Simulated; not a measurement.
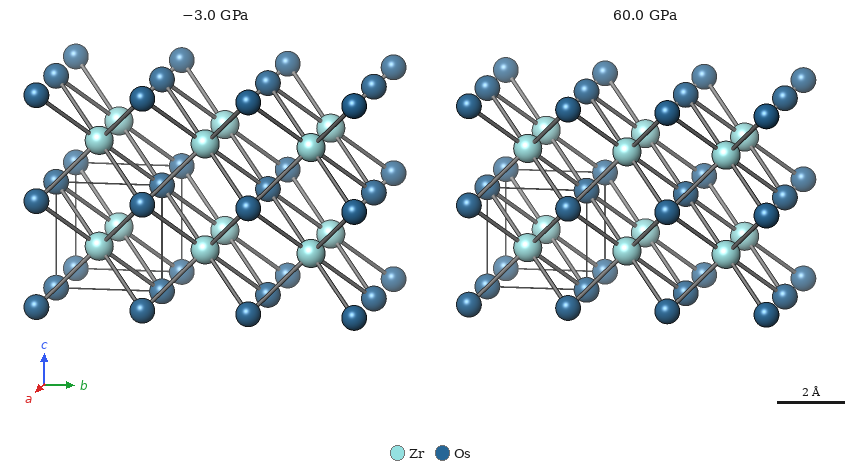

A crystal of ZrOs (set up in Pm-3m), relaxed (cell and atoms) at several target pressures. The picture shows the first and the last member. A ball-and-stick model of the cell of the calculation, repeated 2 × 3 × 2 with one cell outlined, seen slightly off an axis.

Computed with an electronic-structure code: DFT PBEsol, scalar-relativistic, plane waves, PAW. Set-up: plane-wave cutoff 420 eV; k-point mesh 14 × 14 × 14; occupations gaussian; smearing width 0.1 eV; no spin polarisation; cell and atoms relaxed; force threshold 0.008 eV/Å.

```tsv
pressure (GPa)	volume (Å³/atom)	a (Å)
−3.0	17.355	3.262
0.0	17.121	3.247
3.0	16.903	3.233
8.0	16.566	3.212
15.0	16.144	3.184
30.0	?	?
60.0	14.250	3.055
```

Estimate the missing row from the others, and compare with the calculation.

Answer. Murnaghan's form V = V₀(1 + B′P/B₀)^(−1/B′), with V₀ = 17.121 Å³ from the row at zero pressure, fits the other rows with B₀ = 228 GPa and B′ = 3.70 (largest miss 0.003 Å³). At 30.0 GPa it gives 17.121 × (1 + 3.70 × 30.0/228)^(−1/3.70) = 15.381 Å³ per atom. The calculation gives 15.382 Å³/atom (a = 3.133 Å). The estimate is 0.001 Å³/atom too low. From the first member to the last: Zr–Zr 3.262 → 3.055 Å, Os–Zr 2.825 → 2.645 Å.

The whole series:

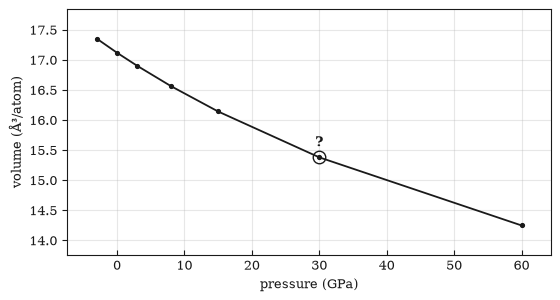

Each member starts from this one structure; whether another phase lies lower wasn't checked.

Time and hardware: 7 of the runs behind this (inputs of 2 atoms) took 14 to 23 s of wall time each (median 16 s), on one thread of Arm Neoverse V1 or Arm Neoverse V2. Of these: PBEsol cell relaxation, 22 s. Launch command: `dft run input.yaml --threads 1 --pin off --max-ram 2560MiB --backend cpu --events-out ev --progress --plain --runs-dir out`. The hosts were shared, so the times are rough. The program was a development build.
